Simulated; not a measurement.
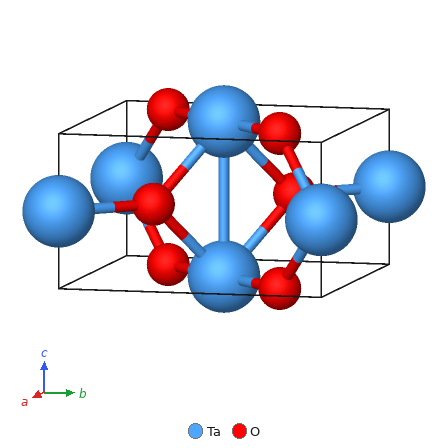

System: TaO₂, space group P4_2/mnm (No. 136). The picture shows the cell.

Starting cell:
```xyz
6
Lattice="4.9509 0.0000 0.0000 0.0000 4.9509 0.0000 0.0000 0.0000 2.8508" Properties=species:S:1:pos:R:3 pbc="T T T"
Ta    0.0000    0.0000    1.4254
Ta    2.4755    2.4755    0.0000
O     3.5322    1.4188    1.4254
O     1.4188    3.5322    1.4254
O     1.0567    1.0567    0.0000
O     3.8942    3.8942    0.0000
```

Computed with an electronic-structure code: one atom of a crystal moved along a line, all else fixed, by plane-wave density functional theory with PAW datasets, free energies less that of the undisturbed cell; scalar-relativistic. Level: PBEsol, no spin polarisation.

wave cutoff 420 eV; k mesh 10×10×16; occupations Gaussian; smearing width 0.15 eV; k shift (0, 0, 0) (mesh steps); start relaxed; moved atom 1; direction (1, 0, 0) (Cartesian unit vector).

Describe the result: the energy change against displacement. The displacement takes the values −0.100, −0.050, 0.000, 0.075 Å.

The energy rises on both sides of the starting structure, which is therefore the lowest of these points. The energy change is 0.1477 eV/cell at displacement −0.100 Å and 0.0831 eV/cell at 0.075 Å; the lowest computed point is at displacement 0.000 Å (0.0000 eV/cell), and no other minimum shows among the points.

```json
{"displacement (Å)": "-0.100", "energy change (eV/cell)": "0.1477"}
{"displacement (Å)": "-0.050", "energy change (eV/cell)": "0.0370"}
{"displacement (Å)": "0.000", "energy change (eV/cell)": "0.0000"}
{"displacement (Å)": "0.075", "energy change (eV/cell)": "0.0831"}
```

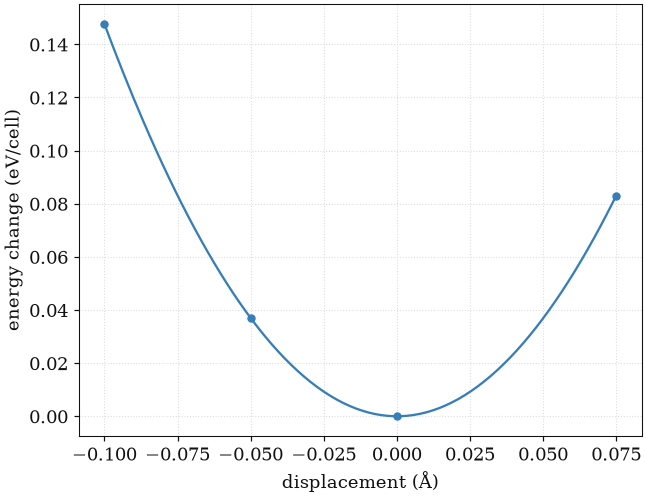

Time and hardware: 4 of the runs behind this (PBEsol single point; inputs of 6 atoms) took 2.8 to 66 s of wall time each, on 1 to 2 threads of AMD EPYC 9R45 (Zen 5) or Intel Xeon 6975P-C (Granite Rapids). Launch command of the longest: `dft run input.yaml --threads 1 --pin off --max-ram 2560MiB --backend cpu --events-out ev --progress --plain --runs-dir out`. The hosts were shared, and the program was a development build.
